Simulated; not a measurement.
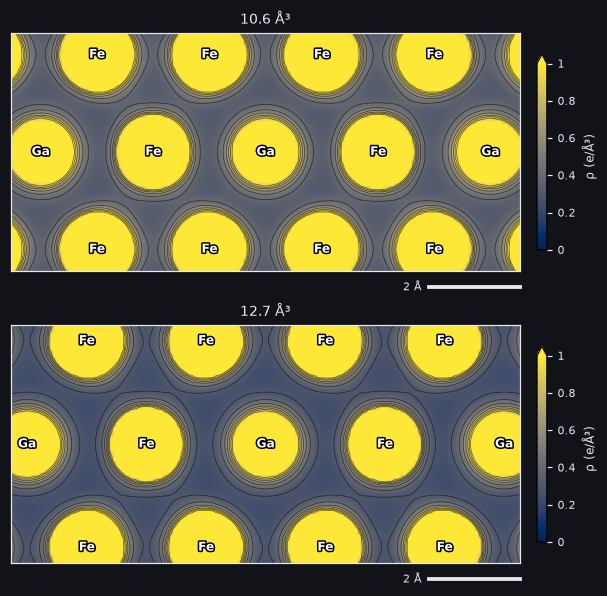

GaFe3. The valence pseudo-density of cells scaled evenly to different volumes (given per atom above each panel), on the (111) plane of each (indices in the axes of the cell below), at one length scale and on one colour scale.

Spin-polarised.

Theory: DFT r2SCAN, scalar-relativistic, plane waves, PAW.

The density is the valence pseudo-density of a PAW calculation; it isn't the true density close to the nuclei.

The largest cell:

```
CELL_PARAMETERS angstrom
3.70100 0.00000 0.00000
0.00000 3.70100 0.00000
0.00000 0.00000 3.70100
ATOMIC_POSITIONS crystal
Ga 0.00000 0.00000 0.00000
Fe 0.00000 0.50000 0.50000
Fe 0.50000 0.00000 0.50000
Fe 0.50000 0.50000 0.00000
```

| volume (Å³/atom) | Fe–Fe contact in the plane (Å) | ρ at its midpoint (e/Å³) | pressure (GPa) | largest moment (μB) | 
| --- | --- | --- | --- | --- |
| 10.62 | 2.467 | 0.379 | 30.8 | 2.47 | 
| 12.06 | 2.574 | ? | ? | ? | 
| 12.67 | 2.617 | 0.295 | −7.2 | 2.67 | 

> Estimate the missing row, and compare with the calculation.

Over the known rows ln ρ falls by 1.67 per Å of Fe–Fe distance (the line through the two), which gives 0.317 e/Å³ at 2.574 Å; the calculation gives 0.316 e/Å³. For the pressure, a straight line in volume between the neighbouring rows gives 4.1 GPa; the calculation gives 0.0, lower because pressure rises ever faster on compression. For the largest moment, a straight line in volume between the neighbouring rows gives 2.61 μB; the calculation gives 2.59.

Time and hardware: 3 timed runs behind this (inputs of 4 atoms) took 1.7 to 4 min of wall time each, on one thread of Arm Neoverse V1 or Intel Xeon at 2.5 GHz (Skylake/Cascade Lake). Launch command: `dft run input.yaml --threads 1 --pin off --max-ram 2560MiB --backend cpu --events-out ev --progress --plain --runs-dir out`. The hosts were shared, so the times are rough. The program was a development build.
